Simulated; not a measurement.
GaSb: single-point calculation (part 2 of 2)

The same run, continued: GaSb (slab, 8 atoms in the cell); DFT PBEsol, scalar-relativistic, plane waves, PAW, no spin polarisation; cutoff 420 eV, 9×9×1 k-mesh, Gaussian smearing of 0.1 eV. The structure derives from an entry of the Crystallography Open Database. It belongs to a series of runs on one base structure; here: (1 1 1) slab cut from the bulk.

Geometry of the input (Å; fractional positions):
```
4.3213  0.0000  0.0000
-2.1606  3.7423  0.0000
0.0000  0.0000  26.4670
Sb 0.0000  0.0000  0.2834
Ga 0.3333  0.6667  0.3167
Sb 0.3333  0.6667  0.4167
Ga 0.6667  0.3333  0.4500
Sb 0.6667  0.3333  0.5500
Ga 0.0000  0.0000  0.5833
Sb 0.0000  0.0000  0.6833
Ga 0.3333  0.6667  0.7166
```

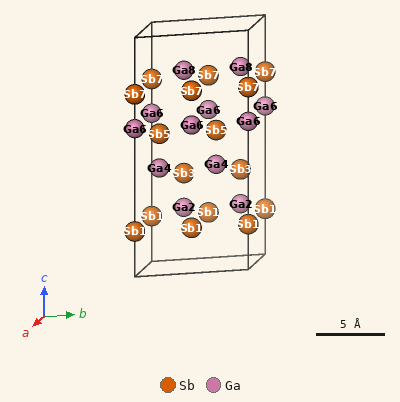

The structure (spheres-only view of the 1 × 2 repeat of the cell, with the vacuum cut short, seen slightly off an axis; atoms are numbered from 1 in the order of the input).

## What the program printed, continued
```
SCF iter   1: F=—  HF=-40604.337486 eV  |F-HF|=—  |Δ(HF+E_count)|=         —  Δρ=3.75e-3  dr2=2.38e0  ethr=1.77e-3  p=0.115 e·Å  D=4.84e-2 V/Å  ΔV_dip=-1.28 eV  dr2_dipole=2.00e0  V_vac-E_F(+/−)=3.92/5.20 eV  ⟨swp⟩=6.8  Hψ=3205  notcnv=0  defer=5
efield: sawtooth ramp at fractional position 0.9800 (placed from the atoms, in the widest stretch of the axis that holds none; the zero of the levels goes with the place), width 0.0400; the density the first Hamiltonian is built on has a dipole p = 0.115 e·Å; the dipole correction subtracts the counter field D = 4.84e-2 V/Å, which shifts the + side's vacuum level by -1.28 eV against the − side's; the planar-averaged density in the ramp window peaks in size at 6.2e-5 e/Å³
preconditioner: auto → LDOS  [metal: Δε(μ)=0.051 eV  Ē_g=13.504 eV  σ=0.100 eV  W_gap=0.28  n_scr=84 (ndim 8)  ℏωp=15.2 eV  f_vac=0.451  D(μ)=3.22/eV (n_scr^D=8)  β→1.0]
SCF iter   2: F=—  HF=-40604.313972 eV  |F-HF|=—  |Δ(HF+E_count)|=   2.35e-2  Δρ=4.38e-3  dr2=2.98e0  ethr=1.77e-3  p=0.157 e·Å  D=6.65e-2 V/Å  ΔV_dip=-1.76 eV  dr2_dipole=2.75e0  V_vac-E_F(+/−)=3.73/5.49 eV  ⟨swp⟩=1.6  Hψ=962  notcnv=0  defer=55
SCF iter   3: F=—  HF=-40604.282145 eV  |F-HF|=—  |Δ(HF+E_count)|=   3.18e-2  Δρ=8.02e-4  dr2=2.20e-2  ethr=1.77e-3  p=0.134 e·Å  D=5.65e-2 V/Å  ΔV_dip=-1.49 eV  dr2_dipole=1.16e-2  V_vac-E_F(+/−)=3.83/5.32 eV  ⟨swp⟩=1.0  Hψ=747  notcnv=0  defer=55
SCF iter   4: F=—  HF=-40604.281708 eV  |F-HF|=—  |Δ(HF+E_count)|=   4.38e-4  Δρ=3.93e-4  dr2=1.99e-3  ethr=1.96e-5  p=0.135 e·Å  D=5.70e-2 V/Å  ΔV_dip=-1.51 eV  dr2_dipole=1.94e-4  V_vac-E_F(+/−)=3.83/5.34 eV  ⟨swp⟩=2.0  Hψ=798  notcnv=0  defer=69
SCF iter   5: F=—  HF=-40604.281526 eV  |F-HF|=—  |Δ(HF+E_count)|=   1.82e-4  Δρ=2.68e-4  dr2=3.64e-3  ethr=1.78e-6  p=0.134 e·Å  D=5.68e-2 V/Å  ΔV_dip=-1.50 eV  dr2_dipole=3.30e-3  V_vac-E_F(+/−)=3.83/5.34 eV  ⟨swp⟩=2.0  Hψ=1240  notcnv=0  defer=69
SCF iter   6: F=—  HF=-40604.281463 eV  |F-HF|=—  |Δ(HF+E_count)|=   6.29e-5  Δρ=1.82e-4  dr2=1.44e-3  ethr=1.78e-6  p=0.133 e·Å  D=5.64e-2 V/Å  ΔV_dip=-1.49 eV  dr2_dipole=1.28e-3  V_vac-E_F(+/−)=3.84/5.33 eV  ⟨swp⟩=2.0  Hψ=811  notcnv=0  defer=69
SCF iter   7: F=—  HF=-40604.281401 eV  |F-HF|=—  |Δ(HF+E_count)|=   6.16e-5  Δρ=8.40e-5  dr2=1.73e-4  ethr=1.29e-6  p=0.132 e·Å  D=5.59e-2 V/Å  ΔV_dip=-1.48 eV  dr2_dipole=1.29e-5  V_vac-E_F(+/−)=3.85/5.33 eV  ⟨swp⟩=2.0  Hψ=831  notcnv=0  defer=69
SCF iter   8: F=—  HF=-40604.281387 eV  |F-HF|=—  |Δ(HF+E_count)|=   1.39e-5  Δρ=4.01e-5  dr2=5.49e-5  ethr=1.55e-7  p=0.132 e·Å  D=5.57e-2 V/Å  ΔV_dip=-1.47 eV  dr2_dipole=1.12e-5  V_vac-E_F(+/−)=3.85/5.33 eV  ⟨swp⟩=2.0  Hψ=1142  notcnv=0  defer=69
SCF iter   9: F=—  HF=-40604.281454 eV  |F-HF|=—  |Δ(HF+E_count)|=   6.67e-5  Δρ=1.73e-5  dr2=7.21e-6  ethr=4.90e-8  p=0.132 e·Å  D=5.57e-2 V/Å  ΔV_dip=-1.47 eV  dr2_dipole=2.07e-7  V_vac-E_F(+/−)=3.86/5.33 eV  ⟨swp⟩=2.3  Hψ=1072  notcnv=0  defer=67
SCF iter  10: F=—  HF=-40604.281454 eV  |F-HF|=—  |Δ(HF+E_count)|=   1.16e-7  Δρ=1.08e-5  dr2=2.07e-6  ethr=6.44e-9  p=0.132 e·Å  D=5.57e-2 V/Å  ΔV_dip=-1.47 eV  dr2_dipole=1.34e-7  V_vac-E_F(+/−)=3.86/5.33 eV  ⟨swp⟩=2.0  Hψ=1144  notcnv=0  defer=67
SCF iter  11: F=—  HF=-40604.281454 eV  |F-HF|=—  |Δ(HF+E_count)|=   1.44e-7  Δρ=5.09e-6  dr2=7.45e-7  ethr=1.85e-9  p=0.132 e·Å  D=5.57e-2 V/Å  ΔV_dip=-1.47 eV  dr2_dipole=7.51e-8  V_vac-E_F(+/−)=3.86/5.33 eV  ⟨swp⟩=2.0  Hψ=946  notcnv=0  defer=67
SCF iter  12: F=—  HF=-40604.281454 eV  |F-HF|=—  |Δ(HF+E_count)|=   5.65e-8  Δρ=1.81e-6  dr2=1.35e-7  ethr=6.66e-10  p=0.132 e·Å  D=5.57e-2 V/Å  ΔV_dip=-1.47 eV  dr2_dipole=3.65e-8  V_vac-E_F(+/−)=3.86/5.33 eV  ⟨swp⟩=2.0  Hψ=790  notcnv=0  defer=67
SCF iter  13: F=-40604.281454 eV  HF=-40604.281454 eV  |F-HF|=9.68e-10  |Δ(HF+E_count)|=   3.49e-9  Δρ=7.68e-7  dr2=1.06e-8  ethr=8.93e-11  p=0.132 e·Å  D=5.57e-2 V/Å  ΔV_dip=-1.47 eV  dr2_dipole=3.21e-11  V_vac-E_F(+/−)=3.86/5.33 eV  ⟨swp⟩=18.6  Hψ=6457  notcnv=0
SCF 1 converged in 13 iterations: F = -40604.281454 eV  dr2 = 1.06e-8
  greatest PAW one-centre occupation: 0.996 electrons in one spin orbital (limit 2), on the Sb atom at site 6 (counted from 0), in its partial waves of l = 2
WARN: The output density's exchange-correlation potential varies sharply where the density is thin. Do not read a vacuum level from v_tot or v_xc, or from such a field of the output density. On a cell that repeats whose density bears no net charge and no dipole along the vacuum's axis use v_es (v_loc + v_h of the components); under efield.dipole_correction with no amplitude use v_es + v_field, which holds any external_charges[].barrier, or the levels of the report's work_function block, which leave it out; under a non-zero efield.amplitude the vacuum is tilted and has no level; on a cell that repeats and bears such a dipole with no correction it is tilted too, and efield.dipole_correction with no amplitude gives each side of its ramp a level where efield: is served; in a cell that repeats whose density bears a net charge (total_charge, or a fill off its count) it is curved and has none; of a slab under crystal.periodic whose density bears no net charge use v_es, which has a level on each side, short of where the two are joined; of another it falls or rises all the way out and has none; of a slab beside external_charges read slab_vacuum_level instead, which it has where they leave it neutral. The grid or the basis barely resolves most such structure, and the values can differ between equally converged runs; as a rule a tighter scf.convergence.dr2_threshold does not remove it. Where the density itself ripples (under the LDA too) a higher basis.ecutwfc lessens it. The files hold the spikes' plane waves up to the density's cutoff. Files: v_tot_of_output_density and the like, and their columns of v_z.tsv (output.write_potential); v_xc_of_output_density and the like, and their columns of v_comp_z.tsv (output.write_potential_components). Measured: with its Gaussian average of σ = 0.25 Å subtracted twice, the exchange-correlation potential is over 0.1 eV at 9 of the grid points where the equally averaged density (valence and model cores) is under 1e-3 e/Å³, and 0.226 eV at the most among them, at an averaged density of 1.4e-8 e/Å³. The input density's (outcome.potential() and, of a run that writes arrays, v_tot and v_xc) is over 0.1 eV, so measured, at 2 points of its own thin density, 0.204 eV at the most. See output.write_potential in the manual, Limitations
SCF converged after 13 iterations
Free energy (F): -40604.281454 eV
Harris-Foulkes:  -40604.281454 eV  (|F-HF|=9.68e-10)
Internal energy: -40604.248113 eV  (E = F + TS)
E sigma→0 (E₀):  -40604.264784 eV
Entropy (-TS):   -0.033341 eV (-4.168 meV/atom)
Fermi energy:    1.842450 eV
Dipole field:    D = 0.055667 V/Å  (p = 0.131675 e·Å, saw-weighted, corrected)
Work function:   Φ+ = 3.8576 eV   Φ− = 5.3310 eV
Levels:          The Fermi level and band energies are counted from a zero that moves with the ramp; work functions are not
--- Per-component energies (eV) ---
  E_band       = -1681.258048
  E_kinetic    = 1292.015054
  E_local      = -86305.535412  (includes V_loc(G=0)·N_el)
  E_nonlocal   = 3157.073284
  E_hartree    = 42203.721931
  E_xc         = -822.192512
  E_vxc        = -616.197800  (∫ρ·V_xc dr)
  E_paw        = -25793.292771  (= ΣΔE_a)
  E_vpaw       = -3616.283997  (= ΣTr[D̂ρ^β])
  E_aug_tail   = -0.000464  (compensation charges beyond the density's cutoff)
  E_efield     = 0.003665  (sawtooth field / dipole correction)
  E_vefield    = 0.203742  (∫n·V_field dr)
  E_ewald      = 25659.179773
  E_core_change = 4.779339  (= ΣΔE_core)
  E_smearing   = -0.033341  (= −TS)
  E_closure    = 0.000000  (closes the sum)
  Σ components = -40604.281454   (vs F -40604.281454, Δ=0.00e0)
--- Forces (eV/Å), atoms counted from 1 ---
  atom   1  Sb     0.00000000    -0.00000000    -0.14732990
  atom   2  Ga     0.00000000     0.00000000    -0.09734391
  atom   3  Sb     0.00000000    -0.00000000     0.24382084
  atom   4  Ga     0.00000000     0.00000000    -0.16997732
  atom   5  Sb     0.00000000    -0.00000000     0.19567279
  atom   6  Ga     0.00000000     0.00000000    -0.31421386
  atom   7  Sb     0.00000000    -0.00000000     0.47955746
  atom   8  Ga     0.00000000     0.00000000    -0.19019004
  max |Σ_I F_I| component: 3.93e-6 eV/Å
--- Stress (GPa, compression-positive) ---
       -0.251263       0.000000       0.000000
        0.000000      -0.251263       0.000000
        0.000000       0.000000       0.676048
  P = ⅓ Tr σ = 0.0578 GPa (0.578 kbar)
--- Band table (eV; the first three rows and the last of 12) ---
  k-point 0: bands = ["-27.1742", "-27.1468", "-27.1468", "-27.1219", "-27.1219", "-26.9665", "-26.9595", "-26.9595", "-26.9416", "-26.9416", "-26.6933", "-26.6895", "-26.6895", "-26.6701", "-26.6701", "-26.1504", "-26.1504", "-26.0953", "-26.0953", "-26.0856", "-13.3538", "-13.3217", "-13.3217", "-13.3149", "-13.2736", "-13.2736", "-13.2632", "-13.2632", "-13.2268", "-13.2268", "-13.0123", "-12.9677", "-12.9677", "-12.9311", "-12.9311", "-12.6041", "-12.5530", "-12.5530", "-12.5148", "-12.5148", "-9.6007", "-9.0837", "-8.5440", "-7.8247", "-4.0437", "-2.6772", "-0.9884", "0.7222", "0.7222", "0.8931", "1.1382", "1.1382", "1.5396", "1.5396", "2.1627", "2.1627", "2.2003", "2.4363", "2.7190", "3.0959", "3.3568", "4.8326", "4.8326", "5.3419", "5.3419", "5.5122", "5.5841", "5.5841"]
  k-point 1: bands = ["-27.1739", "-27.1471", "-27.1468", "-27.1220", "-27.1214", "-26.9662", "-26.9596", "-26.9591", "-26.9417", "-26.9414", "-26.6930", "-26.6896", "-26.6891", "-26.6703", "-26.6700", "-26.1504", "-26.1498", "-26.0955", "-26.0953", "-26.0853", "-13.3536", "-13.3257", "-13.3216", "-13.3110", "-13.2744", "-13.2720", "-13.2659", "-13.2625", "-13.2274", "-13.2258", "-13.0109", "-12.9704", "-12.9667", "-12.9317", "-12.9304", "-12.6025", "-12.5556", "-12.5523", "-12.5154", "-12.5139", "-9.4890", "-8.9749", "-8.4387", "-7.7166", "-4.0336", "-2.7212", "-1.2057", "-0.2353", "-0.0491", "0.3242", "0.4759", "0.9196", "1.0070", "1.3452", "1.7184", "1.9634", "2.5021", "3.0953", "3.4536", "3.7704", "4.0600", "4.7110", "5.0916", "5.2029", "5.4151", "5.6803", "5.7058", "5.9263"]
  k-point 2: bands = ["-27.1732", "-27.1476", "-27.1467", "-27.1220", "-27.1201", "-26.9655", "-26.9598", "-26.9583", "-26.9419", "-26.9409", "-26.6925", "-26.6896", "-26.6881", "-26.6706", "-26.6696", "-26.1505", "-26.1484", "-26.0960", "-26.0953", "-26.0844", "-13.3548", "-13.3299", "-13.3216", "-13.3059", "-13.2770", "-13.2718", "-13.2679", "-13.2609", "-13.2290", "-13.2229", "-13.0080", "-12.9766", "-12.9645", "-12.9333", "-12.9283", "-12.5987", "-12.5620", "-12.5507", "-12.5170", "-12.5112", "-9.1651", "-8.6621", "-8.1395", "-7.4071", "-4.1151", "-3.0604", "-2.1420", "-1.4288", "-1.2302", "-0.4983", "0.0006", "0.3389", "0.4707", "0.9228", "1.5358", "1.6035", "2.2119", "3.3394", "3.6100", "3.9287", "4.1702", "4.9488", "5.6373", "5.7585", "5.9365", "6.2341", "6.4562", "6.4949"]
  k-point 11: bands = ["-27.1713", "-27.1482", "-27.1472", "-27.1197", "-27.1194", "-26.9636", "-26.9592", "-26.9579", "-26.9410", "-26.9410", "-26.6904", "-26.6888", "-26.6875", "-26.6700", "-26.6700", "-26.1485", "-26.1475", "-26.0963", "-26.0960", "-26.0825", "-13.3629", "-13.3272", "-13.3249", "-13.2976", "-13.2862", "-13.2764", "-13.2628", "-13.2597", "-13.2296", "-13.2178", "-13.0019", "-12.9876", "-12.9637", "-12.9336", "-12.9250", "-12.5835", "-12.5803", "-12.5512", "-12.5175", "-12.5066", "-7.7060", "-7.5274", "-7.2179", "-6.2952", "-4.8059", "-4.7099", "-4.4424", "-3.9834", "-1.9179", "-1.8065", "-1.5554", "-0.9995", "-0.5372", "-0.1995", "0.0409", "1.6339", "1.8512", "4.0046", "4.0173", "4.5668", "5.5291", "6.0976", "6.2284", "6.8966", "6.9331", "7.0516", "7.3946", "7.7002"]
```

## Results in brief

| quantity | value |
| --- | --- |
| outcome | converged |
| electrons treated | 112 |
| free energy | −40604.2815 eV |
| work function, top face | 3.86 eV |
| work function, bottom face | 5.33 eV |
| Fermi energy | 1.842 eV |
| gap on the k-point mesh | none (metallic) |
| work function (upper face) | 3.86 eV |
| largest force (length of the vector) | 0.480 eV/Å |
| hardware | 1 thread of Intel Xeon @ 2.50GHz (Skylake/Cascade Lake), 32 GiB of memory available, shared host |
| wall time | 46 s |
| peak memory | 0.74 GiB |

## Notes

The program warns: the exchange-correlation potential is rough where the density is thin.
